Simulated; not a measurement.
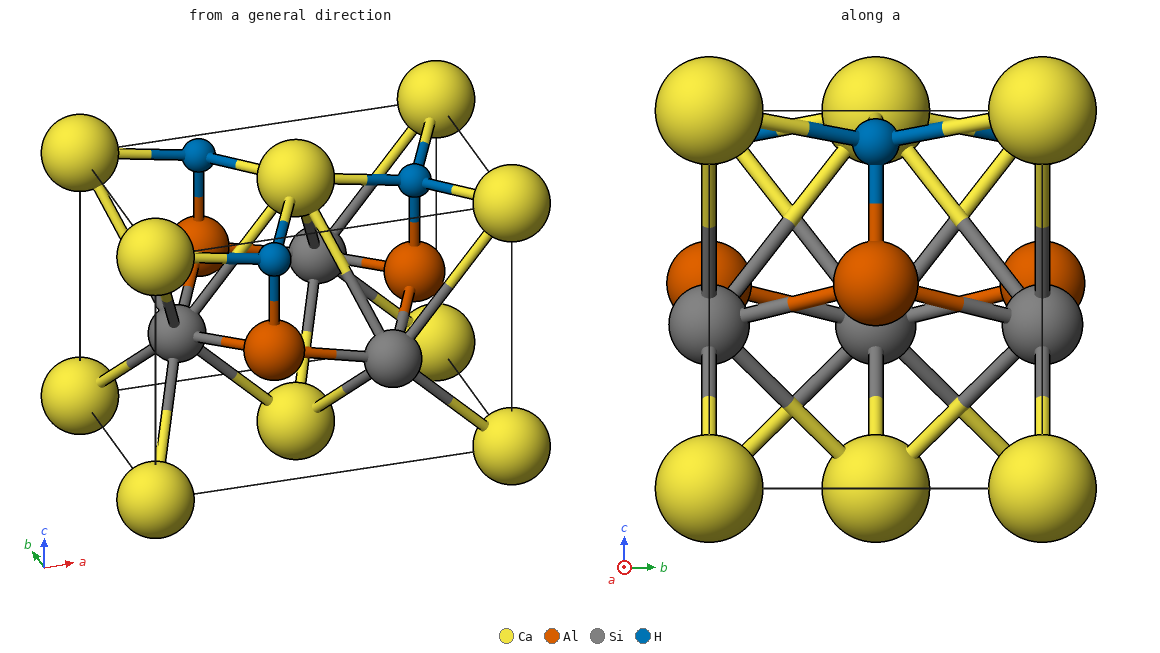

Crystal structure, ball-and-stick style, seen from a general direction and along the a axis. The frame is the conventional unit cell; atoms at its boundary are shown with their periodic copies.

Pairs joined by sticks: Al–H up to 2.08 Å, Al–Si up to 2.79 Å, Ca–H up to 2.76 Å, Ca–Si up to 3.73 Å (cut-off distances).

Q: What composition does the cell have?

A: CaAlSiH. The cell holds 2 Ca, 2 Al, 2 Si, 2 H, counting shared atoms by their share.

Q: Lattice type?

A: Base-centred monoclinic.

Q: Name the space group.

A: Cm (No. 8), with Ca on 2a, Al on 2a, Si on 2a and H on 2a.

Q: Does the bonding give isolated units, chains, sheets or a framework?

A: With all bonds counted the structure is a three-dimensional framework. Leaving out the bonds to Ca, what remains is AlSiH layers parallel to (001).

Its origin is a structure listed in the Materials Project. The cell was then strained or its atoms displaced on purpose. It was run through an electronic-structure code as a DFT input.

At this level of theory the cell isn't at rest (compressed, at 9 GPa and force components up to 1.5 eV/Å), so its distances can differ from those at equilibrium, the more so the softer the solid.

The PBEsol single point behind this (4 atoms in its input) took 19 s on one thread of Arm Neoverse N1. The command was `dft run input.yaml --threads 1 --pin off --max-ram 1536MiB --backend cpu --events-out ev --progress --plain --runs-dir out`. The host was shared, and the program was a development build.
